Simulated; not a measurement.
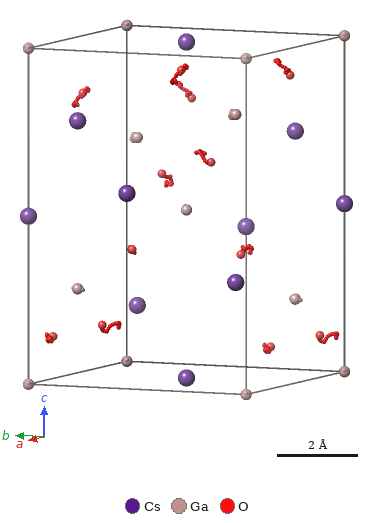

Molecular dynamics of a 16-atom cell of CsGaO₂ (set up in Fd-3m), 228 fs long. Dots mark each atom's position at evenly spaced times, in the colour of its element; spheres stand at the starting positions. Seen from a free direction in the simulation cell.

Theory: DFT PBE, scalar-relativistic, plane waves, PAW. Set-up: plane-wave cutoff 420 eV; k-point mesh 2 × 2 × 1; Fermi-Dirac smearing 0.02 eV; Langevin thermostat (NVT); set temperature 200 K; time step 4 fs; friction 0.05 per fs.

Describe the motion.

Root-mean-square distances from the starting positions over the second half, with the common drift of all atoms taken out: O 0.39 Å, Ga 0.12 Å, Cs 0.10 Å. Against the typical shortest distance between atoms in the first frame, about 1.8 Å these are wide excursions, but the first-neighbour bonds of the start all hold: the network flexes, or its layers or units shift against each other, without breaking. The time step of 4 fs is long for the fastest vibrations here (lightest element oxygen).

The run took 3.1 min on 4 threads of Arm Neoverse N1, with other jobs on the host, peak memory 0.67 GiB.
